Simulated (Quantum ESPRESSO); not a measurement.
System: CdI2-type ZrS₂, space group P-3m1 (No. 164), 3 atoms in the cell.

```cif
data_structure
_symmetry_space_group_name_H-M 'P-3m1'
_symmetry_Int_Tables_number 164
_cell_length_a 3.6914
_cell_length_b 3.6914
_cell_length_c 6.0411
_cell_angle_alpha 90.000
_cell_angle_beta 90.000
_cell_angle_gamma 120.000
_cell_volume 71.29
loop_
_atom_site_label
_atom_site_type_symbol
_atom_site_symmetry_multiplicity
_atom_site_Wyckoff_symbol
_atom_site_fract_x
_atom_site_fract_y
_atom_site_fract_z
_atom_site_occupancy
Zr1 Zr 1 a 0.00000 0.00000 0.00000 1
S1 S 2 d 0.33333 0.66667 0.23791 1
```

Computed with Quantum ESPRESSO 7.5: r2SCAN, SG15 PBE 1.2, no spin polarisation, no spin-orbit coupling, 6×6×4 k mesh, 898 eV cutoff, Fermi-Dirac smearing of 0.05 eV.

Predict the main features of the band structure. The path is Γ–M–K–Γ–A–L–H–A|L–M|K–H.

The bands leave a gap. The gap along this path is 1.37 eV and indirect, from the valence-band top between K and Γ to the conduction-band bottom at L; the smallest direct gap is 2.00 eV, at Γ. At Γ the top valence band lies only 0.05 eV lower. The top valence band spans 1.8 eV and the lowest conduction band 1.3 eV. The direct gaps are 2.20 eV at L, 2.76 eV at M and 2.14 eV at A.

The potentials were made for another functional. LDA, GGA and most meta-GGA functionals understate gaps. The cell is a database's computed one.

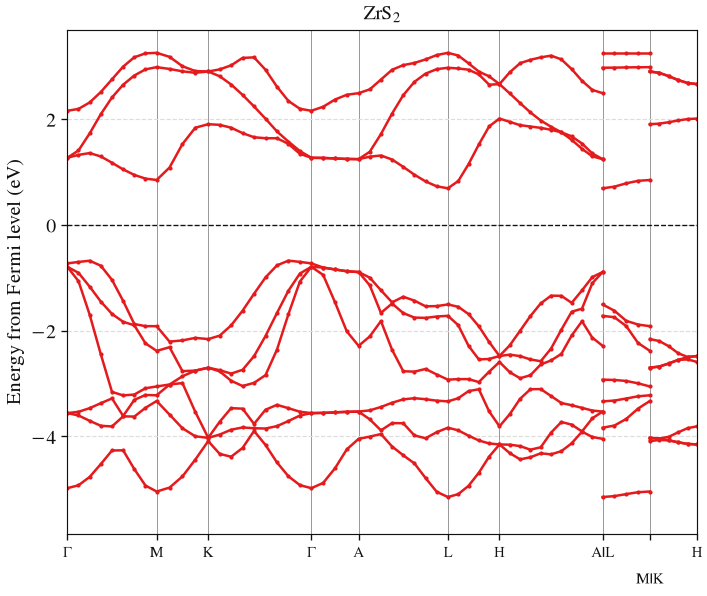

Band structure. Energies are counted from the Fermi level.

Cost: the r2SCAN band structure behind this (3 atoms in its input) took 4.9 min of wall time on 2 MPI ranks of Arm Neoverse V1. The host was shared with other jobs.
